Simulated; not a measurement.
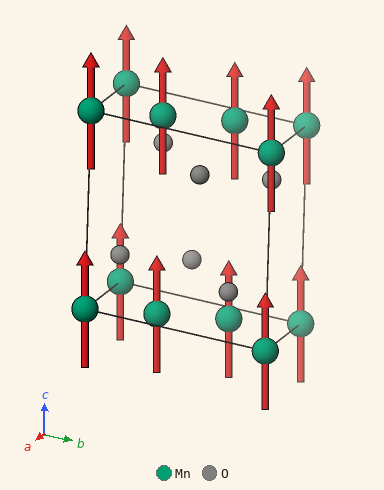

This spheres-only model is shown slightly off an axis. Thin lines show the simulation cell, with boundary atoms drawn in all their periodic places. Arrows are the site magnetic moments above 0.25 μB (those induced on non-metal atoms are left out); longer means larger, and red and blue are up and down (without spin-orbit coupling the axis itself is arbitrary).

This is the state reached for MnO2. Setup: unnamed code, DFT PBE+D3(BJ), scalar-relativistic, plane waves, PAW; plane-wave cutoff 420 eV, a 6×6×6 k-point grid, Gaussian smearing of 0.02 eV, collinear spins.

### Classify the order and state the moments.

Ferromagnetic (within this cell). Site moments: 3 Mn +2.5 μB. The net spin moment of the whole cell is 9.0 μB, including what lies between the atoms and on sites without an arrow.

Origin of the cell: a structure based on an entry of the Materials Project. A relaxation with DFT PBE+D3(BJ), scalar-relativistic, plane waves, PAW gave the geometry drawn.

The PBE+D3(BJ) cell relaxation behind this (9 atoms in its input) took 37 s of wall time on 2 threads of Intel Xeon Platinum 8375C (Ice Lake), with a peak memory of 0.84 GiB. The host was shared, so the time is rough. The program was a development build.
